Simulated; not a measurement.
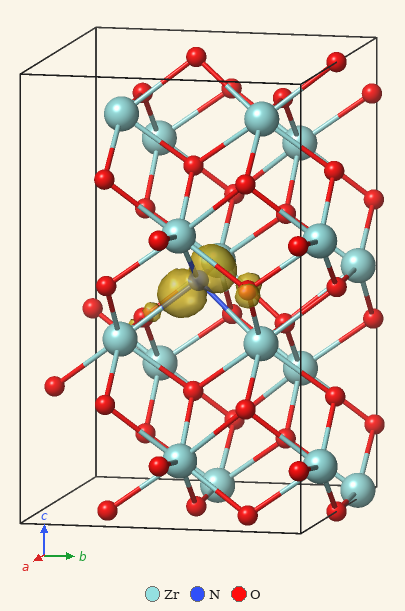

The picture shows: N on an oxygen site in ZrO2 (48-site supercell, relaxed). Spin density (up less down): yellow surfaces at +0.1, none at −0.1 e/Å³, in the supercell (defect at the centre) seen slightly off an axis.

Host space group Pnma; k mesh 2×2×1, Gaussian smearing of 0.05 eV; spin-polarised. The host cell comes from a database of computed structures, not from a measurement. Periodic copies of the defect are only 6.9 Å apart, so its states may overlap. The defect started at one place with small seeded moments; other sites and spin states weren't tried.

Theory: DFT PBE, scalar-relativistic, plane waves, PAW.

Core electrons are frozen (PAW), so the fields are smoothed inside the atomic spheres.

How large is the moment, and where does it sit?

Answer. The supercell carries 1.0 μB.
- The unpaired spin is localised: about 90 % of it stands above the even share that like atoms far from the site hold, and about 90 % lies on the 13 atoms within 3.0 Å of the site, out of 48. The largest shares are on the N atom at the site (60 %), one O atom 2.5 Å from the site (10 %) and one O atom 2.7 Å from the site (under 10 %).
- Shares are sums over atomic cells sized by the Bader volumes, so neighbours' cells catch the tails of the central atom's orbitals, and their own moments can be near zero or opposite.

Run times: 3 timed runs behind this (inputs of 48 atoms) took 4.8 s to 1.7 min of wall time each, on 4 threads of Intel Xeon 6975P-C (Granite Rapids). Launch command: `dft run input.yaml --threads 4 --pin off --max-ram 10240MiB --backend cpu --events-out ev --progress --plain --runs-dir out`. The machines were shared, so the times are rough. The program was a development build.
